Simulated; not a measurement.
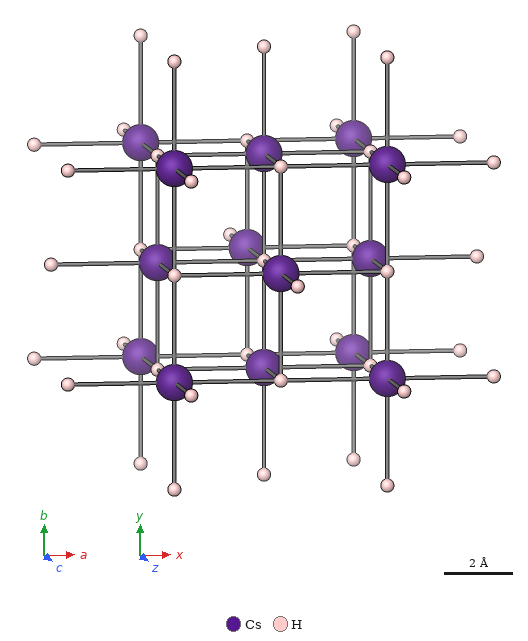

Energy scan for a crystal of CsH (Fm-3m), in which the cell is strained in shear in the xy plane, with the atoms kept at their fractional coordinates. x, y and z are the Cartesian axes of the input. The picture shows the reference cell. Style: ball-and-stick. Shown: the conventional cell (4 times the calculation's cell), along the c axis, with a slight tilt. Lengths and directions refer to the drawn axes.

Computed with DFT LDA, scalar-relativistic, plane waves, PAW. Set-up: plane-wave cutoff 420 eV; k-point mesh 8 × 8 × 8; occupations gaussian; smearing width 0.05 eV; no spin polarisation. Energies (free energies at the smearing named) are counted from the cell as listed in its source, which wasn't relaxed.

Input file:
```yaml
crystal:
  lattice:
    - [0.0, 3.188, 3.188]
    - [3.188, 0.0, 3.188]
    - [3.188, 3.188, 0.0]
  atoms:
    - { symbol: Cs, position: [0.0, 0.0, 0.0] }
    - { symbol: H, position: [0.5, 0.5, 0.5] }
basis:
  ecutwfc: 420
kpoints:
  mp_grid: { grid: [8, 8, 8] }
hamiltonian:
  xc: lda
scf:
  occupations: { method: gaussian, width: 0.05 }
output:
  forces: true
  stress: true
  eigenvalues: true
  write_density: true
  write_potential: true
  elf: true
  volumetric_format: npy
```

Command:
```bash
dft run input.yaml --threads 1 --pin off --max-ram 2560MiB --backend cpu --events-out ev --progress --plain --runs-dir out
```

**Give the energy at each point (the strain: −0.1000, −0.0750, −0.0500, −0.0250, 0.0000, 0.0125, 0.0250, 0.0375, 0.0500, 0.0625, 0.0750, 0.0875, 0.1000).**

```csv
engineering shear strain,E − E(ref) (meV/atom)
−0.1000,4.94
−0.0750,2.77
−0.0500,1.23
−0.0250,0.31
0.0000,0.00
0.0125,0.08
0.0250,0.31
0.0375,0.69
0.0500,1.23
0.0625,1.92
0.0750,2.77
0.0875,3.77
0.1000,4.94
```

Points that are alike by symmetry were computed once.

Of the computed points the lowest is at the strain 0.00, 0.00 meV/atom. At the ends of the scan the energy is 4.94 meV/atom (−0.10) and 4.94 meV/atom (0.10). The unrelaxed reference is under a pressure of −1.3 GPa. The distortion takes the space group from Fm-3m to Immm. At the strain −0.10 the cell of the drawing goes a 6.376 → 6.384 Å, b 6.376 → 6.384 Å, γ 90.0° → 95.7°.

As a plot (hollow markers are points alike by symmetry):

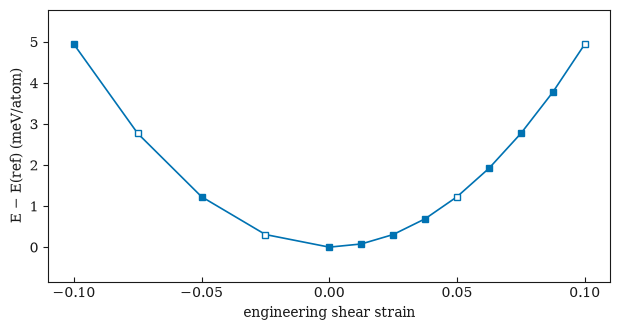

Timing: 9 of the runs behind this (LDA single point; inputs of 2 atoms) took 1.5 to 5.2 s of wall time each (median 3.8 s), on one thread of Arm Neoverse V1. The hosts were shared, so the times are rough. The program was a development build.
